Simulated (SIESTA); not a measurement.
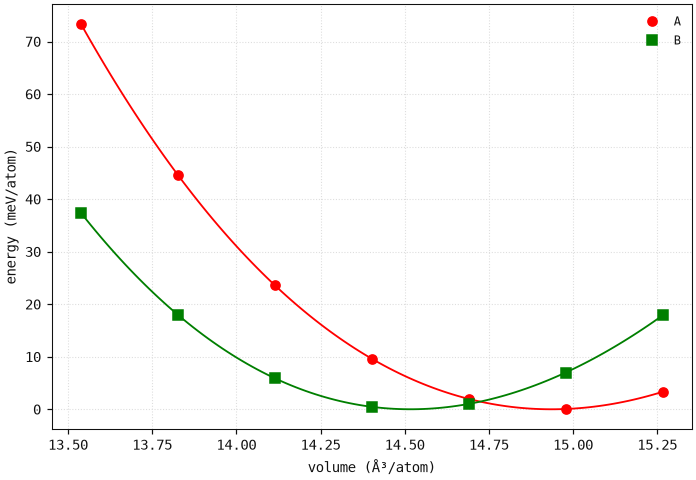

The figure compares two calculations of the energy against volume, each curve from its own zero. The first is for SiO₂, space group P4_12_12 (No. 92).

The cell holds 12 atoms.

How it was computed, with SIESTA 5.4.2: DFT in numerical atomic orbitals with pseudopotentials, no spin polarisation; energies at scaled volumes of the given cell, shape and fractions fixed, counted from the fit's minimum, third-order Birch-Murnaghan fit. Level: PBEsol.

k mesh 4×4×3; occupations Fermi–Dirac; smearing width 0.05 eV; potentials PseudoDojo 0.4 standard, converted to PSML, two zetas on semicore shells; program settings basis DZP, mesh cutoff 800 Ry.

In the second, the level changes from PBEsol to LDA.

> Which of A and B is the second calculation, and what did the change do?

B. The equilibrium volume falls from 14.94 to 14.52 Å³/atom (−2.8 %) and the bulk modulus rises from 152 to 161 GPa (+5.9 %).

For both, limits of the calculation: mulliken charges of long orbitals; the atomic fractions, and in a volume scan the shape, are frozen while scaling, which makes layered, chain and framework solids too stiff.

V0 and the bulk modulus come from third-order Birch–Murnaghan fits.

Wall-clock times with 12 atoms in the input: LDA single point (7 runs), 2.1 to 2.3 min each; PBEsol single point (7 runs), 2.2 to 2.4 min each; LDA equation of state, 15 min; PBEsol equation of state, 16 min. They ran on one thread of Arm Neoverse V1. The times give a sense of scale, and aren't a controlled comparison. The hosts were shared with other jobs, which can slow a run.
